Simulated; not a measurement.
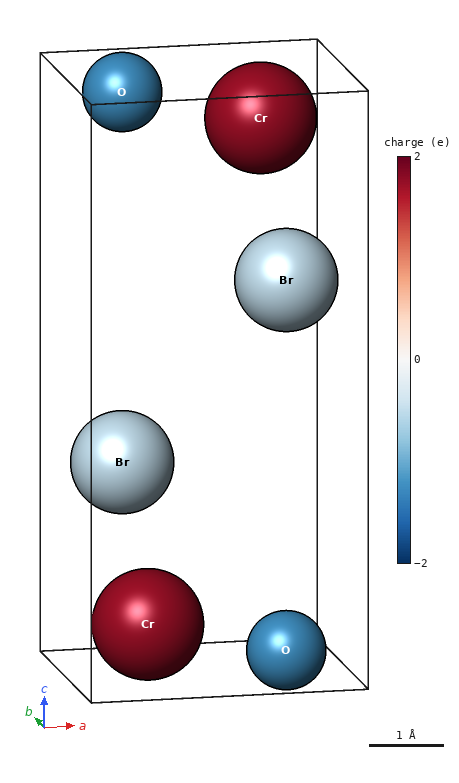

Spheres-only representation of a periodic structure, projected slightly off an axis. The edges of the simulation cell are marked. The atoms of this CrBrO cell are coloured by their Bader charge.

The calculation used an electronic-structure code, DFT, PAW plane waves, PBE+U, with a kinetic-energy cutoff of 420 eV, k-point mesh 5×6×3, Fermi-Dirac smearing of 0.1 eV, U_eff = 5.53 eV on Cr d, collinear spins. The state is ferromagnetic.

Q: Give the charges by element.

A: Most positive: Cr; most negative: O. Charges: about Cr +1.7 e; Br -0.5 e; O -1.2 e.

Provenance: a structure as deposited in the Crystallography Open Database, scaled to 98.8 % of the listed volume. The atoms were relaxed in a fixed cell with DFT, PAW plane waves, PBE+U.

At this level of theory the cell isn't at rest (compressed, at 6 GPa), so its distances can differ from those at equilibrium, the more so the softer the solid, and its magnetic state may change on relaxation.

Time and hardware: the run behind this (6 atoms in its input) took 2 min on 2 threads of Arm Neoverse N1, with a peak memory of 0.53 GiB. The host was shared, so the time is rough. The program was a development build.
